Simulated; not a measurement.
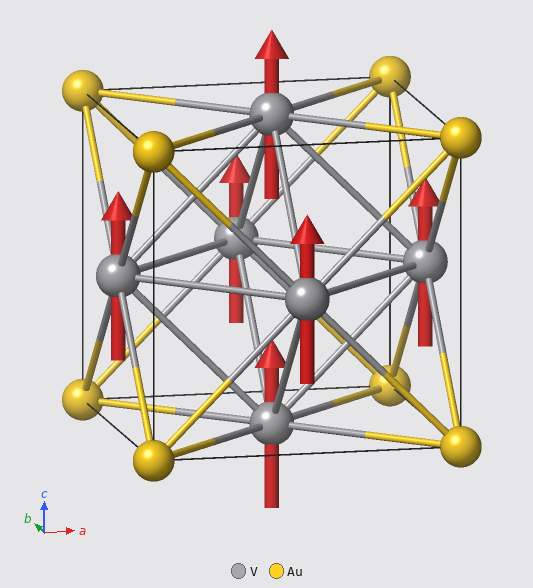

Ball-and-stick representation of a periodic structure, projected slightly off an axis. Lines trace the edges of the simulation cell. Arrows are the site magnetic moments above 0.25 μB; longer means larger, and red and blue are up and down (without spin-orbit coupling the axis itself is arbitrary).

This is the state reached for V3Au. Level of theory and settings: DFT PBEsol, scalar-relativistic, plane waves, PAW, a 420 eV plane-wave basis, 10×10×10 k-mesh, Gaussian smearing of 0.1 eV, collinear spins.

**What is the magnetic arrangement?**

Ferromagnetic (within this cell). Site moments: 3 V +0.6 μB. The net spin moment of the whole cell is 2.0 μB.

The structure comes from a structure as deposited in the Crystallography Open Database, with elements exchanged, so it need not be a known form of the compound. The cell was then strained or its atoms displaced on purpose. It was run through an electronic-structure code as a DFT input.

At this level of theory the cell isn't at rest (stretched, at -27 GPa), so its distances can differ from those at equilibrium, the more so the softer the solid, and its magnetic state may change on relaxation.

The PBEsol single point behind this (4 atoms in its input) needed 47 s on one thread (processor not recorded). Command: `dft run input.yaml --threads 1 --pin off --max-ram 1331MiB --backend cpu --events-out ev --progress --plain --runs-dir out`. The program was a development build.
